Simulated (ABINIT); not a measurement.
# Run report: HfPbO3, dielectric calculation (part 3 of 3)

HfPbO3 (Pm-3m, 5 atoms in the cell); Kohn-Sham DFT of a periodic cell, PBEsol, PseudoDojo NC SR PBEsol v0.4.1 standard, no spin polarisation (ABINIT 10.8.3); cutoff 979.61 eV, 4×4×4 k-mesh, fixed occupations. The structure derives from a Materials Project entry.

Geometry of the input (Å; fractional positions):
```
4.1555  0.0000  0.0000
0.0000  4.1555  0.0000
0.0000  0.0000  4.1555
Pb 0.0000  0.0000  0.0000
Hf 0.5000  0.5000  0.5000
O  0.5000  0.5000  0.0000
O  0.5000  0.0000  0.5000
O  0.0000  0.5000  0.5000
```

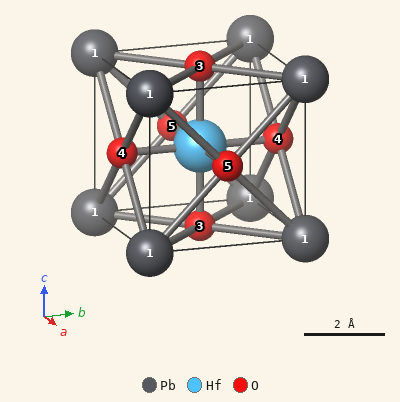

Fig. 1: The structure as given in the input (ball-and-stick view of the cell of the calculation, seen slightly off an axis; atoms are numbered from 1 in the order of the input). An atom can appear more than once, as a periodic image.

**File anaddb.abo, continued**
```
  ==== Info on the Cryst% object ====
 Real(R)+Recip(G) space primitive vectors, cartesian coordinates (Bohr,Bohr^-1):
 R(1)=  7.8527210  0.0000000  0.0000000  G(1)=  0.1273444  0.0000000  0.0000000
 R(2)=  0.0000000  7.8527210  0.0000000  G(2)=  0.0000000  0.1273444  0.0000000
 R(3)=  0.0000000  0.0000000  7.8527210  G(3)=  0.0000000  0.0000000  0.1273444
 Unit cell volume ucvol=  4.8423983E+02 bohr^3
 Angles (23,13,12)=  9.00000000E+01  9.00000000E+01  9.00000000E+01 degrees
 Time-reversal symmetry is present
 Reduced atomic positions [iatom, xred, symbol]:
    1)    0.0000000  0.0000000  0.0000000  Pb
    2)    0.5000000  0.5000000  0.5000000  Hf
    3)    0.5000000  0.5000000  0.0000000   O
    4)    0.5000000  0.0000000  0.5000000   O
    5)    0.0000000  0.5000000  0.5000000   O

 DDB file with 3 blocks has been read.

================================================================================

 Dielectric Tensor and Effective Charges

 anaddb : Zero the imaginary part of the Dynamical Matrix at Gamma,
   and impose the ASR on the effective charges

 The violation of the charge neutrality conditions
 by the effective charges is as follows :
    atom        electric field
 displacement     direction
       1               1        0.109738        0.000000
       1               2        0.000000        0.000000
       1               3        0.000000        0.000000
       2               1        0.000000        0.000000
       2               2        0.109738        0.000000
       2               3        0.000000        0.000000
       3               1        0.000000        0.000000
       3               2        0.000000        0.000000
       3               3        0.109738        0.000000

 Effective charge tensors after
 imposition of the charge neutrality (if requested by user),
 and eventual restriction to some part :
   atom    displacement
         1         1    3.882159E+00    0.000000E+00    0.000000E+00
         1         2    0.000000E+00    3.882159E+00    0.000000E+00
         1         3    0.000000E+00    0.000000E+00    3.882159E+00
         2         1    5.627473E+00    0.000000E+00    0.000000E+00
         2         2    0.000000E+00    5.627473E+00    0.000000E+00
         2         3    0.000000E+00    0.000000E+00    5.627473E+00
         3         1   -2.492244E+00    0.000000E+00    0.000000E+00
         3         2    0.000000E+00   -2.492244E+00    0.000000E+00
         3         3    0.000000E+00    0.000000E+00   -4.525144E+00
         4         1   -2.492244E+00    0.000000E+00    0.000000E+00
         4         2    0.000000E+00   -4.525144E+00    0.000000E+00
         4         3    0.000000E+00    0.000000E+00   -2.492244E+00
         5         1   -4.525144E+00    0.000000E+00    0.000000E+00
         5         2    0.000000E+00   -2.492244E+00    0.000000E+00
         5         3    0.000000E+00    0.000000E+00   -2.492244E+00
 Now, the imaginary part of the dynamical matrix is zeroed

================================================================================

 anaddb : the run completed successfully.
```

**Key numbers**

```tsv
quantity	value
outcome	converged
space group (tolerance 0.01 Å)	Pm-3m (221)
electrons treated	44
free energy	−4798.2038 eV
Fermi energy	4.641 eV
pressure	−6.61 GPa
largest force (length of the vector)	under 0.001 eV/Å
ε∞ (xx, yy, zz)	6.61, 6.61, 6.61
Born charges (mean of the diagonal)	Hf2 (5.63 e); Pb1 (3.88 e); all 3 O atoms (−3.17 e)
wall time	7.5 min
peak memory	0.25 GiB
```

**Remarks**

Points of doubt noted for this run: cutoff too low for stress; k mesh coarse for field response. Spin–orbit coupling is left out, which matters for Hf and Pb. The cell is under a tension of 6.6 GPa at this level, so it is not at its equilibrium volume.

Hardware used: one thread of AMD EPYC 9R45 (Zen 5). The host was shared with other jobs.
